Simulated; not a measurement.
## Electronic structure of Al₃GaN₄ in real space

Input file:

```
crystal:
  lattice:
    - [4.40143853, 0.0, 0.0]
    - [0.0, 4.40143853, 0.0]
    - [0.0, 0.0, 4.40143853]
  atoms:
    - { symbol: Al, position: [0.5, 0.5, 0.0] }
    - { symbol: Al, position: [0.5, 0.0, 0.5] }
    - { symbol: Al, position: [0.0, 0.5, 0.5] }
    - { symbol: Ga, position: [0.0, 0.0, 0.0] }
    - { symbol: "N", position: [0.74416343, 0.74416343, 0.25583657] }
    - { symbol: "N", position: [0.74416343, 0.25583657, 0.74416343] }
    - { symbol: "N", position: [0.25583657, 0.74416343, 0.74416343] }
    - { symbol: "N", position: [0.25583657, 0.25583657, 0.25583657] }
basis:
  ecutwfc: 420
kpoints:
  mp_grid: { grid: [6, 6, 6] }
hamiltonian:
  xc: pbe
scf:
  occupations: { method: gaussian, width: 0.02 }
output:
  forces: true
  stress: true
  eigenvalues: true
  write_density: true
  write_potential: true
  elf: true
  volumetric_format: npy
relax:
  adjacent_minimum: "off"
  f_tol: 0.005
  max_steps: 80
  cell: { stress_tol: 0.05 }
```

Run with:

```sh
dft run input.yaml --threads 2 --pin off --max-ram 5120MiB --backend cpu --events-out ev --progress --plain --runs-dir out
```

Below, planes, directions and counts refer to the conventional cell (a = 4.44 Å, b = 4.44 Å, c = 4.44 Å, α = 90.00°, β = 90.00°, γ = 90.00°).

The fields are those of the run's last geometry, not of the input's.

Space group P-43m; a cell that goes back to a database of computed crystals (as listed there, or changed since), not necessarily the ambient phase.

Level of theory: DFT PBE, scalar-relativistic, plane waves, PAW.

In a PAW calculation such maps are meaningful between the atoms, not at the nuclei.

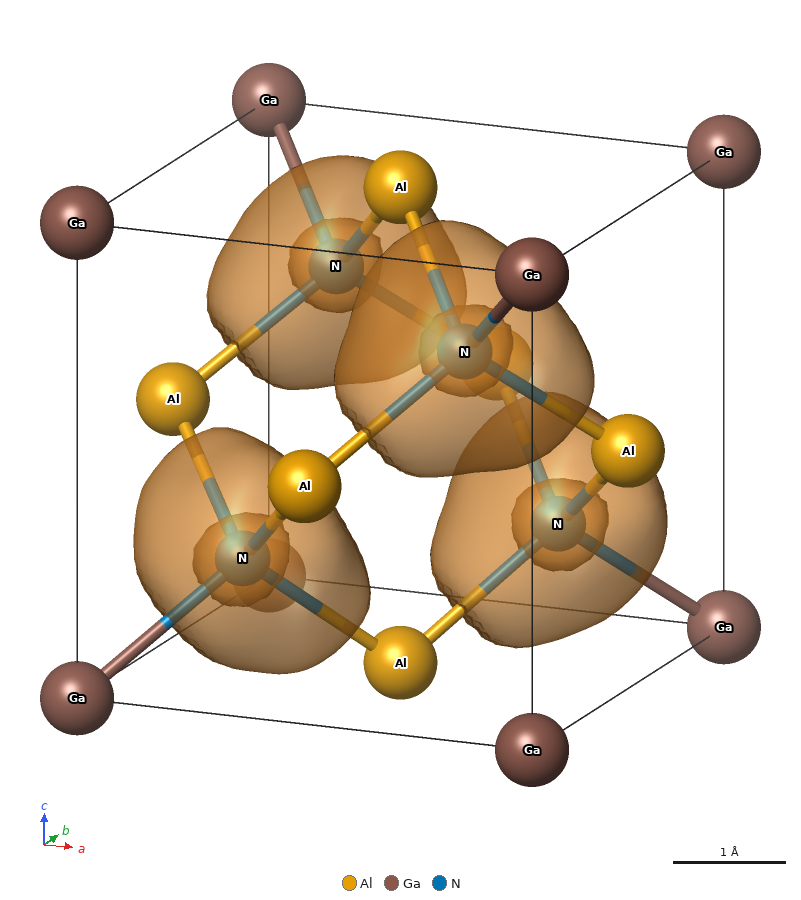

Figure 1. Isosurface of the electron localisation function at 0.65 (orange), seen slightly off an axis. Core shells and regions of very low density are left out. Sticks mark near contacts.

Q: Identify the bonds, lone pairs and shells in this picture.

A: At this value the surface marks out four regions on N in which the atom's valence shell and bonds are merged, counted in one cell of 8 atoms. Regions shared between cells count once. Along the contacts the grid gives the following. Al–N (1.91 Å): the ELF peaks at about 0.90 between the atoms: a shared but strongly polarised pair. Ga–N (1.97 Å): the ELF peaks at about 0.85 in the valence shell of N, 0.7 Å from its nucleus, and is about 0.45 at the midpoint.

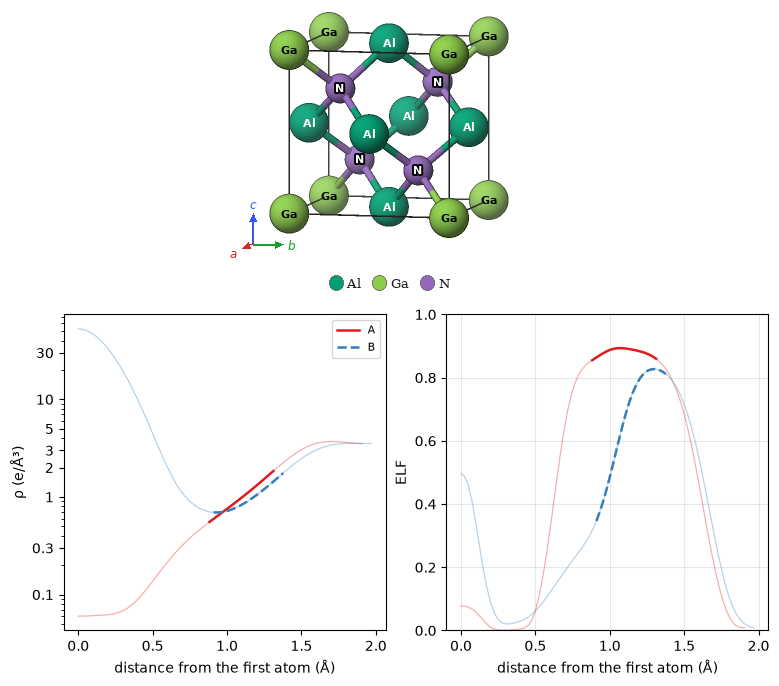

Figure 2. Valence electron density and electron localisation function along straight lines between neighbouring atoms. Thin, pale parts lie inside the atomic spheres. The structure is drawn too.

Q: Which curve belongs to which contact (Al–N and Ga–N)? The first atom named is at distance zero.

A: Curve A: Al–N (1.91 Å): ρ is about 0.67 e/Å³ halfway; the ELF peaks at about 0.90 between the atoms, as expected for a shared but strongly polarised pair. Curve B: Ga–N (1.97 Å): ρ at the midpoint is about 0.71 e/Å³; the ELF peaks at about 0.85 in the valence shell of N, 0.7 Å from its nucleus, and is about 0.45 at the midpoint.

Q: Metal or insulator at this level of theory?

A: It is gapped, with a Kohn–Sham gap of 3.3 eV at the computed k-points, an upper bound to the gap of this method.

A run of the PBE cell relaxation behind this (8 atoms in its input) took 7.3 s on 2 threads of AMD EPYC 9R45 (Zen 5), with a peak memory of 0.43 GiB. The host was shared, and the program was a development build.
